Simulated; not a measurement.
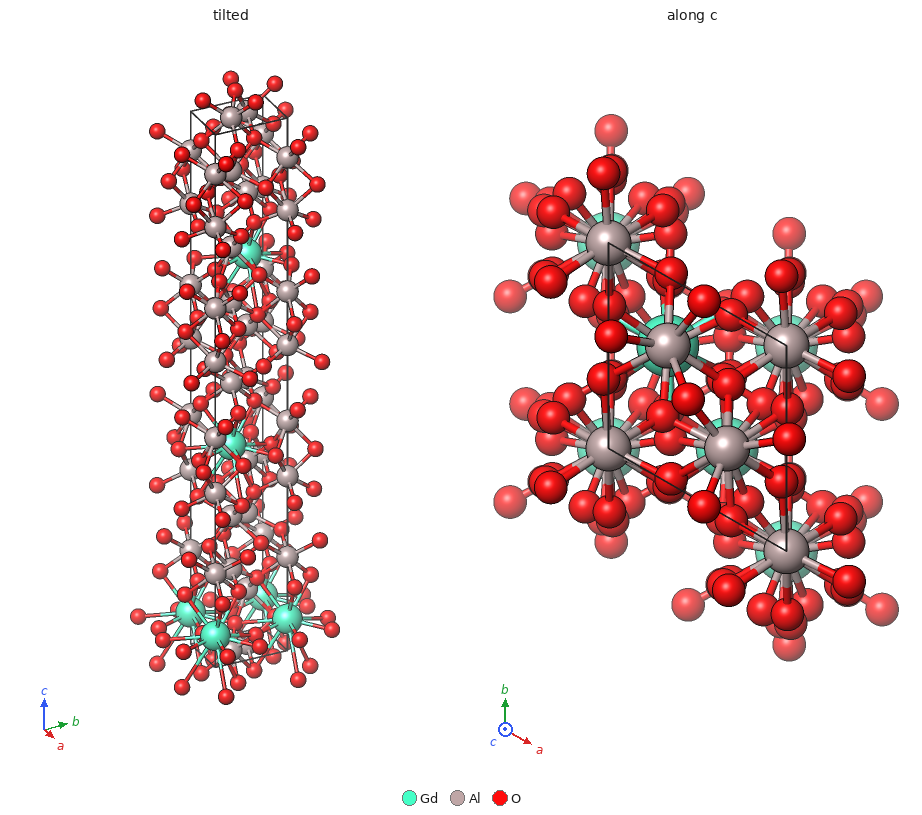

This ball-and-stick model is shown slightly off an axis and along the c axis. The conventional unit cell is drawn as a box. A few atoms beyond the faces are included. Cell: a = 4.774 Å, b = 4.774 Å, c = 26.030 Å, α = 90.00°, β = 90.00°, γ = 120.00°.

Summary of the structure:

The formula is GdAl7O12. Space group R3 (No. 146), lattice rhombohedral (trigonal R). Cell content: 3 Gd, 21 Al, 36 O, that is 3 formula units. Each Al is bonded to six O at about 1.7 to 2.0 Å. Some metal-metal contacts may not be counted. The bonds build a three-dimensional framework.

The structure was taken from a structure listed in the Materials Project, repeated into a supercell with a point defect put in. The atoms were relaxed in a fixed cell with DFT PBEsol+U, scalar-relativistic, plane waves, PAW.

The PBEsol+U relaxation behind this (20 atoms in its input) took 69 s of wall time on 8 threads of Arm Neoverse V2, with a peak memory of 1.1 GiB. The host was shared with other jobs. The program was a development build.
